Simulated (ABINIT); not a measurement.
System: MoP (space group P-6m2).

Calculation (ABINIT 10.8.3): plane-wave DFT, no spin polarisation; energies at scaled volumes of the given cell, shape and fractions fixed, counted from the fit's minimum, third-order Birch-Murnaghan fit. All runs: no spin polarisation.

k mesh 10×10×8; occupations Fermi–Dirac; smearing width 0.05 eV.

Settings that differ: LDA: wave cutoff 408 eV, potentials JTH-PAW-LDA-v2.0; PBE: wave cutoff 408 eV, potentials JTH-PAW-PBE-v2.0; LDA-PZ: wave cutoff 544 eV, potentials JTH-PAW-LDA-v2.0; PBEsol: wave cutoff 408 eV, potentials JTH-PAW-PBE-v2.0.

What does the calculation give for the energy against volume, with one curve for each functional? The cases: LDA; PBE; LDA-PZ; PBEsol.

The fitted equilibrium volumes, smallest first, are LDA-PZ 13.947, LDA 13.952, PBEsol 14.189, PBE 14.556 Å³/atom. The fitted bulk moduli, smallest first, are PBE 223.8, PBEsol 241.4, LDA 249.9, LDA-PZ 250.4 GPa.

LDA:
```tsv
volume (Å³/atom)	energy (meV/atom)
13.49	12.53
13.78	1.71
14.07	0.72
14.35	8.55
14.64	24.37
14.93	47.17
15.21	76.44
```

PBE:
```tsv
volume (Å³/atom)	energy (meV/atom)
13.49	62.16
13.78	31.96
14.07	12.25
14.35	2.01
14.64	0.37
14.93	6.29
15.21	19.22
```

LDA-PZ:
```tsv
volume (Å³/atom)	energy (meV/atom)
13.49	12.33
13.78	1.62
14.07	0.78
14.35	8.78
14.64	24.67
14.93	47.66
15.21	77.00
```

PBEsol:
```tsv
volume (Å³/atom)	energy (meV/atom)
13.49	28.17
13.78	9.40
14.07	0.81
14.35	1.38
14.64	10.27
14.93	26.44
15.21	49.36
```

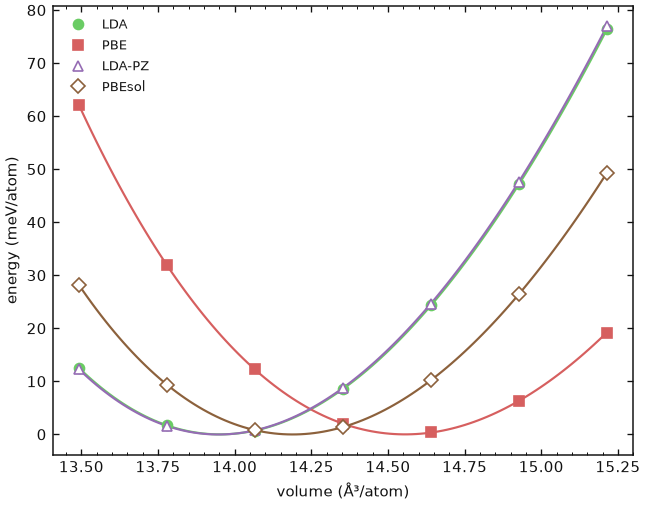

Caveats: pressures at fixed basis lie under the slope of the energies; the cutoff is too low for a sound stress, which is left out (LDA); the atomic fractions, and in a volume scan the shape, are frozen while scaling, which makes layered, chain and framework solids too stiff.

Wall-clock times with 2 atoms in the input: LDA equation of state, 71 s; PBE equation of state, 88 s; PBEsol equation of state, 98 s; LDA-PZ equation of state, 1.7 min. They ran on one thread of Arm Neoverse V2. Launch command: `abinit run.abi > log 2>&1`. This isn't a like-for-like benchmark. The hosts were shared, so the times are rough.
